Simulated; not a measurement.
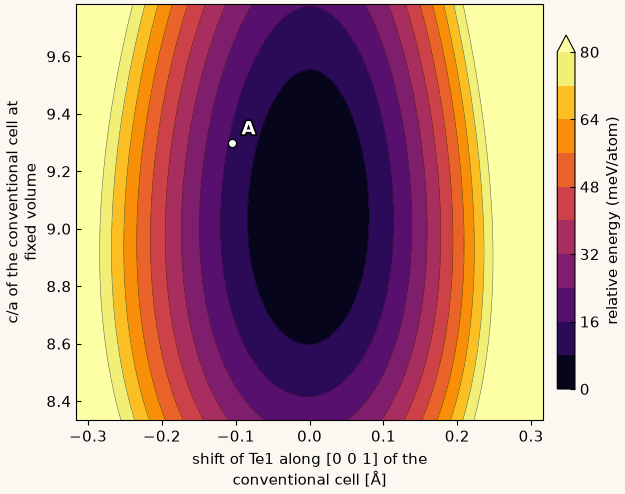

Te4Pt3 (R-3m, No. 166; 7 atoms in the cell). The energy is mapped over a free internal coordinate and the cell. The first coordinate is: shift of Te1 along [0 0 1] of the conventional cell, Cartesian (0 0 1), its symmetry partners moved as symmetry demands (measured in the relaxed cell); the second: c/a of the conventional cell at fixed volume. Nothing is relaxed (all other coordinates fixed). The grid has 7 × 7 points. Points are written as (first, second). Energies are in meV/atom, from the lowest grid point. Level of theory: DFT PBE, scalar-relativistic, plane waves, PAW. Settings: cutoff 420 eV, k-mesh 12×12×12, gaussian smearing 0.15 eV, no spin polarisation.

In the figure: filled contours, one colour for all values above the top of the scale, the point A. Between grid points the surface is interpolated.

Question: Which way does the force act at A, and how strong is it?

Answer: A, at (−0.105 Å, 9.300), is not a stationary point. The computed force is 230 meV/atom for each Å towards larger values of the first coordinate and 18 meV/atom for each unit towards smaller values of the second coordinate.

PAW datasets: the set soft_1.

Cost: the run behind this (7 atoms in its input) took 29 min of wall time on 4 threads of Arm Neoverse V1. Launch command: `dft run input.yaml --threads 4 --pin off --max-ram 8192MiB --backend cpu --events-out ev --progress --plain --runs-dir out`. The host was shared, and the program was a development build.
